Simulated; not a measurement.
A series of calculations on AlN

**1. A change**

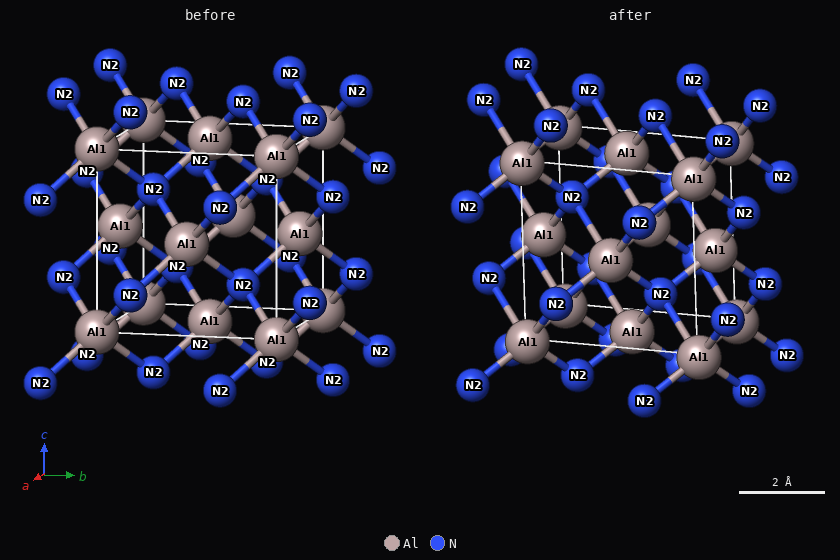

Left: a symmetric starting cell of AlN. Right: the same structure after one change, at the same scale. Style: ball-and-stick. Shown: the conventional cell (4 times the calculation's cell), slightly off an axis. Lengths and directions refer to the drawn axes.

The calculation used DFT PBEsol, scalar-relativistic, plane waves, PAW. (plane-wave cutoff 420 eV; k-point mesh 10 × 10 × 10; occupations gaussian; smearing width 0.02 eV; no spin polarisation)

What was changed?

Answer. The cell is strained by +4.6 % along [1 1 −1] and −7.4 % across it (volume −10.3 %) and atoms are displaced by 0.10 Å relative to the cell: Al1 0.10 Å along [1 1 −1], N2 0.10 Å along [−1 −1 1]. No relaxation follows. The starting cell wasn't computed here and needn't be at equilibrium, so the pressure needn't be due to the change alone.

And its effect?

Answer. The pressure is 50.1 GPa (not all of it need come from the change, since the unchanged cell can be under pressure at this level too). The principal stresses (compression positive) are −7.0 GPa along [1 1 −1] and 78.7 GPa across it. The largest forces, 2.9 eV/Å, act on Al1 and N2; on N2 it points along [1 1 −1]. The forces point straight back along the displacements (cosine −1.00). Some distances before and after: Al–N 1.891 → 1.712 to 2.188 Å. The space group (tolerance 0.01 Å) goes from F-43m (No. 216) to R3m (No. 160).

**2. A change**

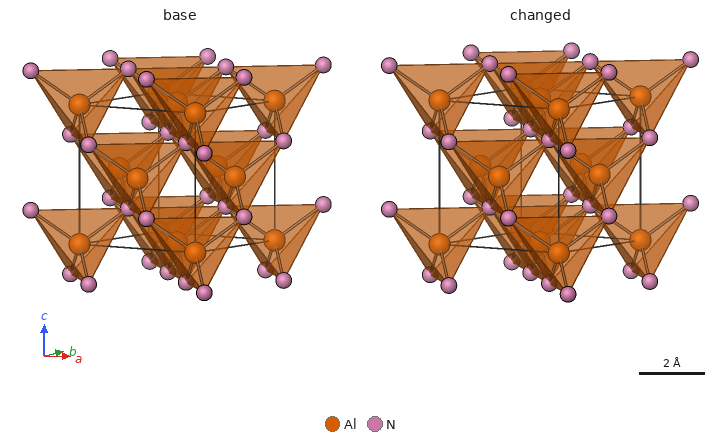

Left: a symmetric starting cell of AlN. Right: the same structure after one change, at the same scale. The picture is a polyhedral view of the conventional cell (4 times the calculation's cell), seen from a free direction. Lengths and directions refer to the drawn axes.

Computed with DFT PBEsol, scalar-relativistic, plane waves, PAW. Settings: plane-wave cutoff 420 eV; k-point mesh 10 × 10 × 10; occupations gaussian; smearing width 0.02 eV; no spin polarisation.

What was changed?

All lengths are scaled by +3.0 % (volume +9.3 %), the atoms keeping their fractional coordinates. No relaxation follows. The starting cell wasn't computed here and needn't be at equilibrium, so the pressure needn't be due to the change alone.

And its effect?

The pressure is −14.0 GPa (not all of it need come from the change, since the unchanged cell can be under pressure at this level too). All forces vanish by symmetry. Some distances before and after: Al–N 1.891 → 1.948 Å. The space group stays F-43m (No. 216).

**3. Distortion**

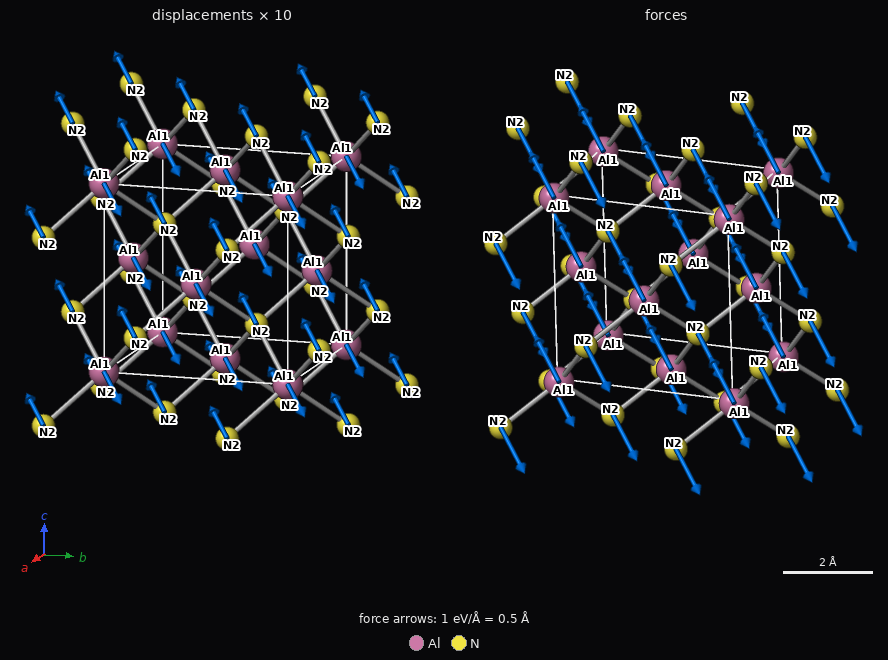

Left: a symmetric starting cell of AlN, with blue arrows for the displacements applied to it (without the part that the change of the cell carries along). Right: the displaced structure with the computed forces. Besides, the cell is strained by +4.6 % along [1 1 −1] and −7.4 % across it (volume −10.3 %). The picture is a ball-and-stick view of the conventional cell (4 times the calculation's cell), seen slightly off an axis. Lengths and directions refer to the drawn axes.

Level of theory: DFT PBEsol, scalar-relativistic, plane waves, PAW. Set-up: plane-wave cutoff 420 eV; k-point mesh 10 × 10 × 10; occupations gaussian; smearing width 0.02 eV; no spin polarisation.

### Where do the forces point?

Atoms are displaced by 0.10 Å relative to the cell: Al1 0.10 Å along [1 1 −1], N2 0.10 Å along [−1 −1 1]. No relaxation follows. The starting cell wasn't computed here and needn't be at equilibrium, so the pressure needn't be due to the change alone. The pressure is 50.1 GPa (not all of it need come from the change, since the unchanged cell can be under pressure at this level too). The principal stresses (compression positive) are −7.0 GPa along [1 1 −1] and 78.7 GPa across it. The largest forces, 2.9 eV/Å, act on Al1 and N2; on N2 it points along [1 1 −1]. The forces point straight back along the displacements (cosine −1.00). Among the bonded contacts that change: Al–N 1.891 → 1.712 to 2.188 Å. The space group (tolerance 0.01 Å) goes from F-43m (No. 216) to R3m (No. 160).

**4. Distortion**

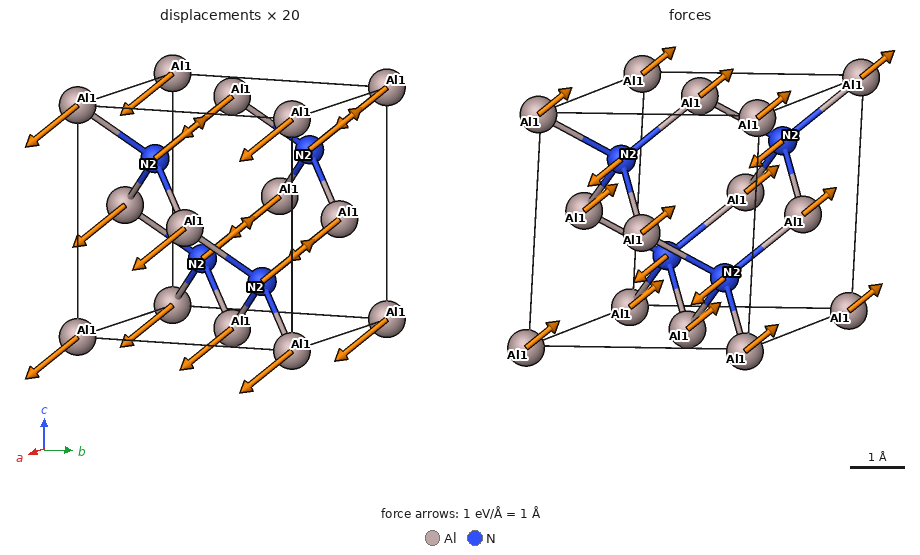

Left: a symmetric starting cell of AlN, with orange arrows for the displacements applied to it (without the part that the change of the cell carries along). Right: the displaced structure with the computed forces. Besides, the cell is strained by +8.4 % along [1 −1 −1] and −3.6 % across it (volume +0.6 %). Style: ball-and-stick. Shown: the conventional cell (4 times the calculation's cell), slightly off an axis. Lengths and directions refer to the drawn axes.

Theory: DFT PBEsol, scalar-relativistic, plane waves, PAW. Settings: plane-wave cutoff 420 eV; k-point mesh 10 × 10 × 10; occupations gaussian; smearing width 0.02 eV; no spin polarisation.

**Where do the forces point?**

Atoms are displaced by 0.07 Å relative to the cell: Al1 0.07 Å along [1 −1 −1], N2 0.07 Å along [−1 1 1]. No relaxation follows. The starting cell wasn't computed here and needn't be at equilibrium, so the pressure needn't be due to the change alone. Near-neighbour distances before and after: Al–N 1.891 → 1.901 to 1.919 Å. The space group (tolerance 0.01 Å) goes from F-43m (No. 216) to R3m (No. 160). The pressure is −0.7 GPa (not all of it need come from the change, since the unchanged cell can be under pressure at this level too). The principal stresses (compression positive) are −29.1 GPa along [1 −1 −1] and 13.5 GPa across it. The largest forces, 0.84 eV/Å, act on Al1 and N2; on Al1 it points along [−1 1 1]. The forces point straight back along the displacements (cosine −1.00).

Run times: 3 timed runs behind this (PBEsol single point; inputs of 2 atoms) took 0.56 to 1.3 s of wall time each, on one thread (processor not recorded). Launch command: `dft run input.yaml --threads 1 --pin off --max-ram 1331MiB --backend cpu --events-out ev --progress --plain --runs-dir out`. The program was a development build.
